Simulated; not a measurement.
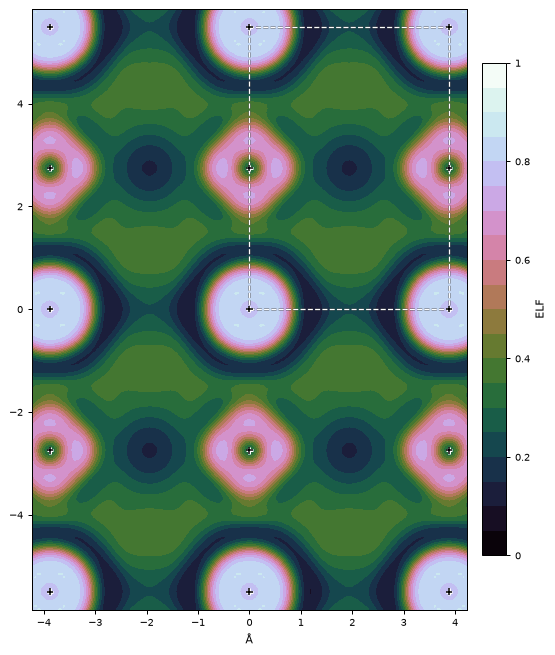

The electron localisation function on a plane through atoms (crosses mark nuclei in the plane).

These are results of DFT PBEsol, scalar-relativistic, plane waves, PAW, not measurements.

Candidates:
A. HfIr$_{3}$, a = 3.88 Å, b = 3.88 Å, c = 3.88 Å, α = 90.00°, β = 90.00°, γ = 90.00°. Space group Pm-3m; changed on purpose from its base cell (volume × 0.97); computed pressure about 10 GPa in this cell; computed without spin polarisation.
B. GaNi, a = 2.87 Å, b = 2.87 Å, c = 2.87 Å, α = 90.00°, β = 90.00°, γ = 90.00°. Space group Pm-3m; computed without spin polarisation.
C. Ti, a = 2.64 Å, b = 2.64 Å, c = 4.38 Å, α = 90.00°, β = 90.00°, γ = 90.00°. Space group I4/mmm; changed on purpose from its base cell (strain -0.080 along x and y, +0.080 along z, atoms carried along); computed pressure about 11 GPa in this cell; computed without spin polarisation.

**Which system is this?**

Candidate A: HfIr$_{3}$ on the (110) plane of the conventional cell, which holds Hf and Ir. Hf–Ir (2.75 Å): the ELF is about 0.30 at the midpoint; no shared electron pair shows on this line.

Wall time of the runs: PBEsol single point (2 runs), 8.4 to 12 s each; PBEsol cell relaxation (2 atoms), 16 s. They ran on one thread of Arm Neoverse V1 or Arm Neoverse V2. Each time covers all that its run computed. The hosts were shared with other jobs. The program was a development build.
